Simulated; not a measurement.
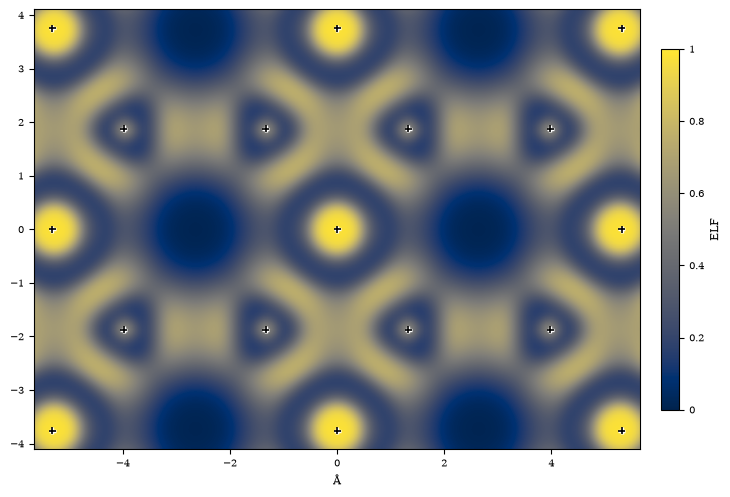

The ELF on a plane through atoms (crosses mark nuclei in the plane).

The calculation used DFT PBEsol, scalar-relativistic, plane waves, PAW.

Candidates:
A. Ti, a = 5.64 Å, b = 5.71 Å, c = 5.73 Å, α = 109.44°, β = 109.93°, γ = 108.34°. Space group P1; changed on purpose from its base cell (all atoms moved at random (sigma 0.03 A a component), cell strained at random (sigma 0.01)); not relaxed (largest force 0.4 eV/Å); computed pressure about −8 GPa in this cell; computed without spin polarisation.
B. CoSi2, a = 5.31 Å, b = 5.31 Å, c = 5.31 Å, α = 90.00°, β = 90.00°, γ = 90.00°. Space group Fm-3m; computed without spin polarisation.
C. Ge, a = 4.00 Å, b = 4.00 Å, c = 6.59 Å, α = 90.00°, β = 90.00°, γ = 120.00°. Space group P6₃/mmc; a cell that goes back to a database of computed crystals (as listed there, or changed since), not necessarily the ambient phase.

Q: Which candidate gave the map?

A: Candidate B: CoSi2 on the (110) plane of the conventional cell, which holds Co and Si. Co–Si (2.30 Å): the ELF peaks at about 0.75 in the valence shell of Si, 0.9 Å from its nucleus, and is about 0.50 at the midpoint.

Wall time of the runs: PBEsol cell relaxation (2 runs, 3 to 4 atoms), 24 to 44 s each on 1 to 2 threads; PBEsol single point (8 atoms), 4.9 min on 2 threads. They ran on various AMD EPYC, Arm Neoverse and Intel Xeon processors. Each time covers all that its run computed. The hosts were shared, and the program was a development build.
